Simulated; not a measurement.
# YbGe2Ru2 (I4/mmm): single point with PBEsol

Aim: the single point of YbGe2Ru2 with PBEsol.

All numbers are computed with an electronic-structure code; they aren't measurements. Logs are shortened: lines on timing, memory, paths and dates and some standing lists are left out, and cuts for length are marked.

**1. Starting point**

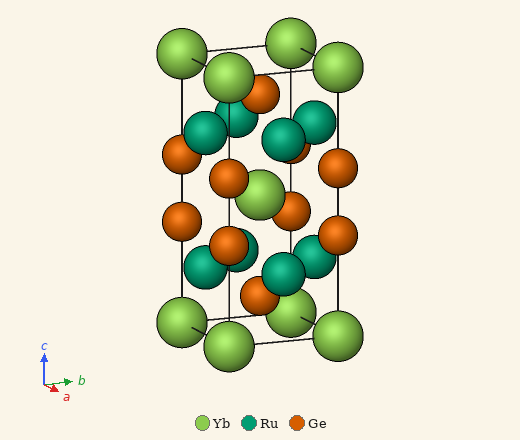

The structure, seen slightly off an axis (ytterbium green, ruthenium teal, germanium orange).

**2. Single point, PBEsol, collinear spin, ferromagnetic start**

File input.yaml:

```yaml
crystal:
  lattice:
    - [-2.1015, 2.1015, 4.8815]
    - [2.1015, -2.1015, 4.8815]
    - [2.1015, 2.1015, -4.8815]
  atoms:
    - { symbol: Yb, position: [0.0, 0.0, 0.0], spin: 2.0 }
    - { symbol: Ru, position: [0.25, 0.75, 0.5], spin: 2.0 }
    - { symbol: Ru, position: [0.75, 0.25, 0.5], spin: 2.0 }
    - { symbol: Ge, position: [0.625, 0.625, 0.0] }
    - { symbol: Ge, position: [0.375, 0.375, 0.0] }
hamiltonian:
  xc: pbesol
  pseudopotentials: { kind: paw }
magnetization:
  spin_polarized: true
  initial_magnetization: 6.0
  spin_locking: { lock_magnetization: hard }
kpoints:
  mp_grid: { grid: [8, 8, 8] }
scf:
  occupations: { method: fermi_dirac, width: 0.05 }
  lower_state_search: "off"
output:
  forces: true
  stress: true
  eigenvalues: true
```

Potentials or basis: built-in PAW.

Started as:

```console
$ dft run input.yaml --threads 2 --pin off --max-ram 5632MiB --backend cpu --events-out ev --progress --plain --runs-dir out
```

Log:

```text
Warning: output.stress: scf.convergence.dr2_threshold = 1e-7 eV (the SCF's general default) is looser than the 5e-10 eV advised for a printed stress (1e-10 eV for each atom of the cell: 5). What an SCF threshold leaves in a stress goes as its square root, and in the free energy as the threshold itself, and one threshold admits the most on a small cell: of the crystals measured, under no hybrid functional and no lock of the moments, on runs that ended without the residual-converged pass, on stresses that held no estimate of that error, the worst erred by over 100 MPa in a component at 1e-7 eV an atom and by under 5 at 1e-10. Set scf.convergence.dr2_threshold to 5e-10 eV or tighter. The threshold is an SCF's pass mark: one that does not reach it within its budget of iterations ends unconverged, or closes short of it on a stop that the run arms, and scf.convergence.dr2_threshold's page says what that costs each kind of run
Warning: RAYON_NUM_THREADS=2 ignored (pool sized by the plan → 2); use --threads N
Engine: dft, aarch64-unknown-linux-gnu
Pseudopotentials: kind: paw
Pseudopotential: Yb, paw, valence charge 24, recommended cutoff 420 eV (normal), Yb.paw
Pseudopotential: Ru, paw, valence charge 16, recommended cutoff 420 eV (normal), Ru.paw
Pseudopotential: Ge, paw, valence charge 14, recommended cutoff 420 eV (normal), Ge.paw
Functional definition: PBEsol
  exchange = pbesol_x
  correlation = pbesol_c
Crystal: 5 atoms, lattice volume = 86.233 Å³
Basis set: ecut = 420 eV, 1661 PW (Γ), exchange–correlation on 80×80×80 points (8 copies of the dense FFT grid, shifted against one another)
Bands: 54, of which v1, the nominal top of the filled ones, is band 42 counted from 1 (41 counted from 0)
Symmetry: 16 space group operations
Space group: I4/mmm (ITA 139), of the structure as read, at distance tolerance 4.4e-5 Å
Magnetic group: BNS 139.531 (UNI 1191), of the structure as read, at distance tolerance 4.4e-5 Å
k-points: 59 of 512
Non-local potential: Yb, projectors of the file, l = 0: 3, l = 1: 2, l = 2: 2, l = 3: 3
Non-local potential: Ru, projectors of the file, l = 0: 3, l = 1: 2, l = 2: 2, l = 3: 1
Non-local potential: Ge, projectors of the file, l = 0: 2, l = 1: 2, l = 2: 3, l = 3: 1
PAW form: soft (Blöchl's): semilocal exchange-correlation on the pseudo side does not see the compensation charge
PAW frozen core: Yb, regenerated for the run's functional, and the local potential with it (the file was generated under x = pbe(κ = 0.804, μ = 0.2195149727645171), c = pbe(β = 0.06672455060314922))
PAW frozen core: Ru, regenerated for the run's functional, and the local potential with it (the file was generated under x = pbe(κ = 0.804, μ = 0.2195149727645171), c = pbe(β = 0.06672455060314922))
PAW frozen core: Ge, regenerated for the run's functional, and the local potential with it (the file was generated under x = pbe(κ = 0.804, μ = 0.2195149727645171), c = pbe(β = 0.06672455060314922))
PAW one-centre angular grid: Yb, 590 points (default); XC on 64 Gauss nodes
PAW one-centre angular grid: Ru, 590 points (default); XC on 64 Gauss nodes
PAW one-centre angular grid: Ge, 590 points (default); XC on 64 Gauss nodes
Initial density: superposition of atomic densities (chi_scale 0.1, normalization cell)
Starting moments: Σ|m| = 6 μB on 3 of 5 sites
Initial wavefunctions: pseudopotential atomic-orbital guess
Functional: x = pbesol(κ = 0.804, μ = 0.12345679012345678), c = pbesol(β = 0.046)
SCF iter   1: F=—  HF=-33820.083647 eV  |F-HF|=—  |Δ(HF+E_count)|=         —  Δρ=3.33e-1 (↑7.56e-2 ↓3.33e-1)  dr2=1.41e2  dr2_m=1.61e1  M=6.000 μB ∫|m|=6.024 μB  β_m=0.30  ethr=3.10e-3  ⟨swp⟩=6.1  Hψ=23469  notcnv=0  defer=2
preconditioner: auto → Kerker (q_TF=auto, 2.716 Å⁻¹)  [metal: Δε(μ)=0.000 eV  Ē_g=16.075 eV  σ=0.050 eV  W_gap=0.00  n_scr=32 (ndim 8)  ℏωp=32.5 eV  f_vac=0.000  D(μ)=27.37/eV (n_scr^D=606)]
spin=Collinear: Kerker preconditioning applied to the charge; magnetization (m = ρ↑ − ρ↓) channel mixes plain (no charge-response kernel on spin).
SCF iter   2: F=—  HF=-33843.416312 eV  |F-HF|=—  |Δ(HF+E_count)|=    2.33e1  Δρ=2.22e-1 (↑4.96e-2 ↓2.22e-1)  dr2=4.87e1  dr2_m=9.84e0  M=6.000 μB ∫|m|=6.000 μB  β_m=0.24  ethr=3.10e-3  ⟨swp⟩=4.0  Hψ=17492  notcnv=0  defer=265
SCF iter   3: F=—  HF=-33822.278258 eV  |F-HF|=—  |Δ(HF+E_count)|=    2.11e1  Δρ=1.70e-1 (↑3.92e-2 ↓1.70e-1)  dr2=2.17e1  dr2_m=7.00e0  M=6.000 μB ∫|m|=6.000 μB  β_m=0.57  ethr=3.10e-3  ⟨swp⟩=3.7  Hψ=17482  notcnv=0  defer=378
[... 13 lines left out ...]
SCF iter  17: F=—  HF=-33815.208174 eV  |F-HF|=—  |Δ(HF+E_count)|=   9.59e-6  Δρ=6.59e-4 (↑2.41e-5 ↓6.59e-4)  dr2=4.33e-4  dr2_m=8.19e-5  M=6.000 μB ∫|m|=6.000 μB  β_m=0.73  ethr=1.01e-6  ⟨swp⟩=1.4  Hψ=6262  notcnv=0  defer=411
SCF iter  18: F=—  HF=-33815.208162 eV  |F-HF|=—  |Δ(HF+E_count)|=   1.21e-5  Δρ=1.16e-4 (↑6.40e-6 ↓1.16e-4)  dr2=1.36e-5  dr2_m=2.63e-6  M=6.000 μB ∫|m|=6.000 μB  β_m=0.86  ethr=5.15e-7  ⟨swp⟩=1.2  Hψ=6089  notcnv=0  defer=411
SCF iter  19: F=—  HF=-33815.208163 eV  |F-HF|=—  |Δ(HF+E_count)|=   1.10e-6  Δρ=8.32e-5 (↑3.44e-6 ↓8.32e-5)  dr2=6.77e-6  dr2_m=1.30e-6  M=6.000 μB ∫|m|=6.000 μB  β_m=0.93  ethr=1.62e-8  ⟨swp⟩=1.8  Hψ=8220  notcnv=0  defer=411
iter 20 met the thresholds in force, and the SCF goes on: an eigenvalue changes by 1.60 meV, over its tolerance of 0.50 meV (output.eigenvalues, Limitations)
SCF iter  20: F=-33815.208163 eV  HF=-33815.208163 eV  |F-HF|=6.82e-8  |Δ(HF+E_count)|=   1.18e-7  Δρ=3.54e-6 (↑1.06e-6 ↓3.54e-6)  dr2=7.44e-9  dr2_m=2.14e-9  M=6.000 μB ∫|m|=6.000 μB  β_m=0.86  ethr=1.19e-10  ⟨swp⟩=11.1  Hψ=34713  notcnv=0
SCF iter  21: F=-33815.208163 eV  HF=-33815.208163 eV  |F-HF|=3.90e-9  |Δ(HF+E_count)|=   1.10e-8  Δρ=1.90e-6 (↑3.49e-7 ↓1.90e-6)  dr2=1.21e-9  dr2_m=7.30e-10  M=6.000 μB ∫|m|=6.000 μB  ethr=8.85e-12  ⟨swp⟩=2.4  Hψ=22382  notcnv=0
SCF 1 converged in 21 iterations: F = -33815.208163 eV  dr2 = 1.21e-9
SCF converged after 21 iterations
Stability checked in part: among states of this total moment the steps that led to this state did not find it unstable. No probe was made; neither looks for a lower state of another moment (fixed_total_moment; see scf.lower_state_search)
an eigenvalue changed by more than its tolerance at an iteration that met the thresholds in force, so the SCF went on 1 time: the last check found none over its tolerance
Magnetization: 6.0000 μB (45.0000 up, 39.0000 down)
Absolute magnetization: 6.0005 μB (∫|ρ↑−ρ↓|, with the PAW one-centre terms)
Spin contamination: 0.0136 ħ² per cell (⟨S²⟩ above its minimum at these occupations)
Per-site moments (μB) at R_I (Å): [(0.8860291058106832, 1.3252694589592326), (1.672507843129408, 1.0024358877871118), (1.6725078431294078, 1.0024358877871118), (0.12266422579078635, 1.0024358877871118), (0.1226642257907864, 1.0024358877871118)]
Free energy (F): -33815.208163 eV
Harris-Foulkes:  -33815.208163 eV  (|F-HF|=3.90e-9)
Internal energy: -33815.129783 eV  (E = F + TS)
E sigma→0 (E₀):  -33815.168973 eV
Entropy (-TS):   -0.078380 eV (-15.676 meV/atom)
Fermi energy:    16.807290 (↑ 18.108086, ↓ 15.506494) eV
--- Per-component energies (eV) ---
  E_band       = -258.942693
  E_kinetic    = 1626.444947
  E_local      = -12481.734405  (includes V_loc(G=0)·N_el)
  E_nonlocal   = 2069.766864
  E_hartree    = 5143.345818
  E_xc         = -698.761018
  E_vxc        = -819.883065  (∫ρ·V_xc dr)
  E_paw        = -17984.320139  (= ΣΔE_a)
  E_vpaw       = -940.230378  (= ΣTr[D̂ρ^β])
  E_aug_tail   = 0.000219  (compensation charges beyond the density's cutoff)
  E_ewald      = -11493.343728
  E_core_change = 3.471658  (= ΣΔE_core)
  E_smearing   = -0.078380  (= −TS)
  E_closure    = 0.000000  (closes the sum)
  Σ components = -33815.208163   (vs F -33815.208163, Δ=0.00e0)
--- Forces (eV/Å), atoms counted from 1 ---
  atom   1  Yb     0.00000000     0.00000000     0.00000000
  atom   2  Ru     0.00000000    -0.00000000     0.00000000
  atom   3  Ru    -0.00000000     0.00000000     0.00000000
  atom   4  Ge     0.00000000     0.00000000    -1.18973638
  atom   5  Ge     0.00000000     0.00000000     1.18973638
  max |Σ_I F_I| component: 4.44e-16 eV/Å
--- Stress (GPa, compression-positive) ---
        8.580823       0.000000       0.000000
        0.000000       8.580823       0.000000
        0.000000       0.000000      14.771397
  P = ⅓ Tr σ = 10.6443 GPa (106.443 kbar)
--- Band table (eV; the first three rows and the last of 118) ---
  k-point 0 ↑: bands = ["-56.6275", "-56.5939", "-35.5975", "-26.8506", "-26.8506", "-26.6736", "-26.6591", "-26.6591", "-26.6290", "-7.7574", "-7.7551", "-7.7551", "-7.6748", "-7.5594", "-7.5594", "-7.5162", "-7.5109", "-7.4926", "-7.4870", "-7.4870", "-7.4700", "-7.4081", "5.0016", "8.0402", "10.3835", "11.8207", "11.8207", "12.1283", "13.6499", "14.1241", "14.1241", "14.4017", "14.7850", "14.7850", "14.8500", "14.8628", "14.8628", "14.8715", "15.0977", "15.1542", "15.3710", "15.7914", "15.7914", "16.7311", "16.8160", "19.2549", "19.2549", "19.5132", "20.4057", "21.3779", "22.5755", "23.1796", "23.3451", "23.3451"]
  k-point 1 ↑: bands = ["-56.6251", "-56.5964", "-35.5972", "-26.8546", "-26.8201", "-26.6914", "-26.6700", "-26.6563", "-26.6320", "-7.7647", "-7.7642", "-7.7544", "-7.6728", "-7.5775", "-7.5592", "-7.5150", "-7.5102", "-7.4887", "-7.4876", "-7.4768", "-7.4701", "-7.4117", "5.2359", "8.1291", "10.6257", "11.4372", "11.9940", "12.3606", "13.1432", "13.7619", "14.4452", "14.6125", "14.6852", "14.7465", "14.8524", "14.8558", "14.8584", "14.8741", "14.9539", "15.1276", "15.1304", "15.2096", "15.7461", "16.5623", "17.1982", "18.0678", "19.9222", "19.9633", "21.1490", "21.7762", "22.5037", "22.8521", "24.0530", "24.1866"]
  k-point 2 ↑: bands = ["-56.6190", "-56.6022", "-35.5967", "-26.8641", "-26.7689", "-26.7460", "-26.6614", "-26.6496", "-26.6393", "-7.7856", "-7.7851", "-7.7525", "-7.6708", "-7.5928", "-7.5578", "-7.5137", "-7.5084", "-7.4931", "-7.4903", "-7.4650", "-7.4647", "-7.4185", "5.7897", "8.3329", "10.6052", "11.6121", "12.4355", "12.5468", "12.7896", "12.7948", "14.1858", "14.4436", "14.4903", "14.6781", "14.8043", "14.8391", "14.8432", "14.8547", "14.9053", "14.9584", "15.0691", "15.1095", "15.6245", "16.1700", "17.4467", "17.4658", "20.3586", "21.2435", "21.2710", "21.6894", "21.7555", "23.0695", "23.1185", "25.0866"]
  k-point 58 ↓: bands = ["-55.3087", "-55.2741", "-35.2596", "-25.4515", "-25.4515", "-25.3351", "-25.2889", "-25.2523", "-25.2523", "-7.6265", "-7.5647", "-7.5647", "-7.4811", "-7.4599", "-7.4513", "-7.4508", "-7.4474", "-7.4470", "-7.4470", "-7.3712", "-7.3712", "-7.3638", "6.4612", "7.0846", "11.2184", "12.9243", "12.9243", "13.2491", "14.0356", "14.2987", "14.2987", "14.8203", "15.2898", "15.2898", "15.2932", "15.3250", "15.3861", "15.4273", "15.4273", "16.8079", "17.0611", "17.0611", "18.0408", "18.1358", "19.6594", "20.3550", "20.4920", "20.8085", "21.7666", "21.7666", "22.8759", "22.8759", "22.9426", "23.7953"]
```

Wall time 45 s (2 threads of Arm Neoverse V1, shared host); peak memory 0.69 GiB.

Results:

| Quantity | Value |
| --- | --- |
| Free energy | -33815.2082 eV |
| Pressure | 10.6 GPa |
| Largest force | 1.190 eV/Å |
| Net moment | 6.00 μB per cell |
| Absolute moment | 6.00 μB per cell |
| Site moments | Yb +0.89; Ru +1.67; Ge +0.12 μB |

Forces in eV/Å, atoms in the order of the input:
```
Yb   0.000  0.000  0.000
Ru   0.000  0.000  0.000
Ru   0.000  0.000  0.000
Ge   0.000  0.000 -1.190
Ge   0.000  0.000  1.190
```

Stress tensor (GPa, compression positive):
```
 8.58  0.00  0.00
 0.00  8.58  0.00
 0.00  0.00 14.77
```

Caveat: spin-orbit coupling is left out, which moves the levels of the heavy elements; the cell's inner coordinates are idealised or old, which leaves forces on the atoms; the total moment is fixed, so each spin has its own Fermi level; without U or exact exchange the open f shell lies at the Fermi level, which spoils levels, moments and volumes; the thresholds are loose for stress. The state reached can hang on the start; a lower one may exist.
